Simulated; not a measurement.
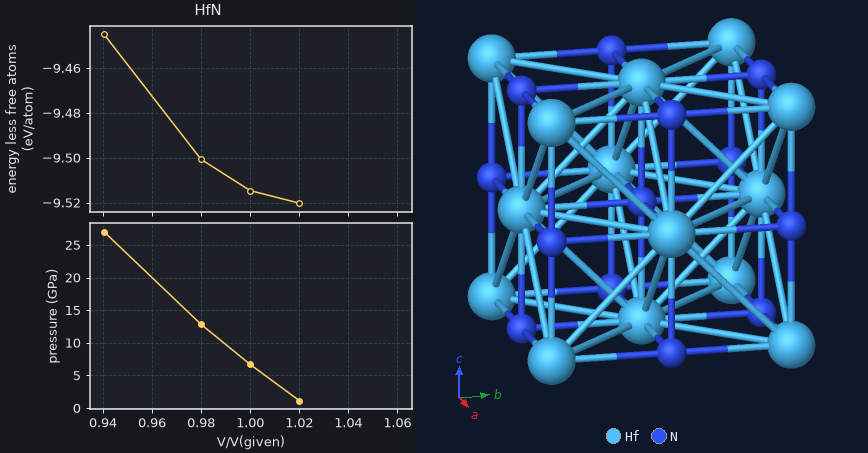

Plotted: energy less free atoms and pressure against V/V(given) for HfN, space group Fm-3m (No. 225). The conventional cell is drawn beside the plot.

Cell as given: a = 3.190 Å, b = 3.190 Å, c = 3.190 Å, α = 60.00°, β = 60.00°, γ = 60.00°; 2 atoms.

Method: periodic Kohn-Sham DFT of a crystal at fixed atoms, scaled to the stated factor times the given cell; pressure positive in compression, energy less spherical unpolarised free atoms. Level: PBE.

- method: all-electron LAPW
- relativity: scalar
- k mesh: 16×16×16
- occupations: Fermi–Dirac
- smearing width: 0.05 eV
- basis error target: 0.5 (meV/atom)
- nucleus: Gaussian

V(given) is 11.48 Å³/atom.

The point at V/V(given) 1.060 is left out of the plot. What does the calculation give there?

| V/V(given) | energy less free atoms (eV/atom) | pressure (GPa) |
| --- | --- | --- |
| 1.060 | −9.5094 | −8.4 |

Limits of the calculation: no spin-orbit coupling on heavy atoms.

Cost: 5 timed runs behind this (inputs of 2 atoms) took 39 to 46 s of wall time each (median 41 s), on one thread (processor not recorded). The program was a development build.
